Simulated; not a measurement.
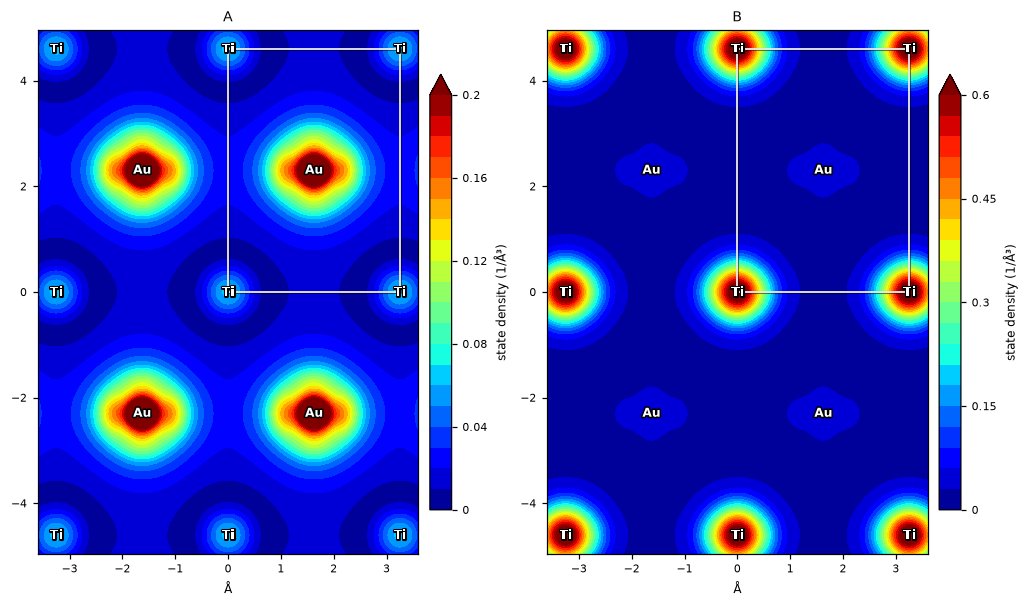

TiAu: densities of the states in two energy windows, on the (011) plane of the conventional cell.

Space group Pm-3m. Spin-orbit coupling, left out here, splits and shifts the levels of such heavy elements, by tenths of an eV up to several eV.

Method: DFT PBE, scalar-relativistic, plane waves, PAW.

In a PAW calculation such maps are meaningful between the atoms, not at the nuclei.

```cif
data_structure
_symmetry_space_group_name_H-M 'P 1'
_symmetry_Int_Tables_number 1
_cell_length_a 3.2540
_cell_length_b 3.2540
_cell_length_c 3.2540
_cell_angle_alpha 90.000
_cell_angle_beta 90.000
_cell_angle_gamma 90.000
_cell_volume 34.46
loop_
_atom_site_label
_atom_site_type_symbol
_atom_site_fract_x
_atom_site_fract_y
_atom_site_fract_z
_atom_site_occupancy
Ti1 Ti 0.50000 0.50000 0.50000 1
Au1 Au 0.00000 0.00000 0.00000 1
```

The windows, about the Fermi level, are −8.7 to −5.8 eV and 0.0 to +1.2 eV. Which panel shows which?

Answer. Panel A: −8.7 to −5.8 eV, the lower third of the occupied valence band, mainly Au 5d (60 %), Au 6s (20 %) and Ti 4s (15 %).
Panel B: 0.0 to +1.2 eV, the empty states just over the Fermi level, mainly Ti 3d (90 %).
The characters are Löwdin shares on a minimal set of atomic orbitals.

Run time: 1.3 s on 1 thread of Intel(R) Xeon(R) 6975P-C (Granite Rapids) (shared host), peak memory 0.4 GiB.
